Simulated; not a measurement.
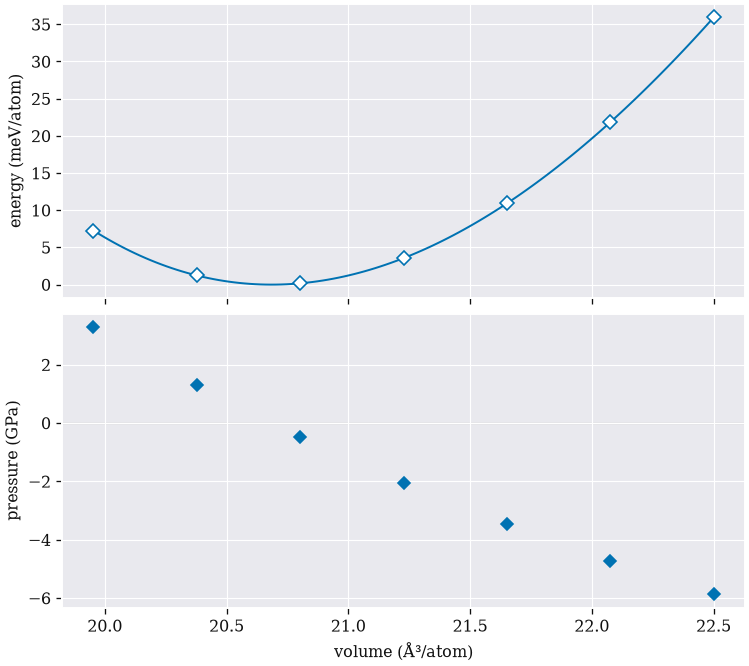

Plotted: energy and pressure against volume for InP, space group Fm-3m (No. 225).

Cell as given: a = 3.916 Å, b = 3.916 Å, c = 3.916 Å, α = 60.00°, β = 60.00°, γ = 60.00°; 2 atoms.

Computed with an electronic-structure code: plane-wave DFT, no spin polarisation; energies at scaled volumes of the given cell, shape and fractions fixed, counted from the fit's minimum, third-order Birch-Murnaghan fit. Level: HSE06.

| setting | value |
| --- | --- |
| k mesh | 6×6×6 |
| occupations | Fermi–Dirac |
| smearing width | 0.05 eV |
| potentials | built-in PAW |
| wave cutoff | 420 eV |
| density cutoff | 1680 eV |

Give the values behind the plot as a table.

```json
{"volume (Å³/atom)": "19.95", "energy (meV/atom)": "7.27", "pressure (GPa)": "3.29"}
{"volume (Å³/atom)": "20.38", "energy (meV/atom)": "1.23", "pressure (GPa)": "1.30"}
{"volume (Å³/atom)": "20.80", "energy (meV/atom)": "0.18", "pressure (GPa)": "-0.47"}
{"volume (Å³/atom)": "21.23", "energy (meV/atom)": "3.56", "pressure (GPa)": "-2.06"}
{"volume (Å³/atom)": "21.65", "energy (meV/atom)": "10.92", "pressure (GPa)": "-3.48"}
{"volume (Å³/atom)": "22.08", "energy (meV/atom)": "21.84", "pressure (GPa)": "-4.74"}
{"volume (Å³/atom)": "22.50", "energy (meV/atom)": "35.92", "pressure (GPa)": "-5.87"}
```

Time and hardware: the HSE06 equation of state behind this (2 atoms in its input) took 2.3 min on 2 threads of AMD EPYC 7R13 (Zen 3). The host was shared, and the program was a development build.
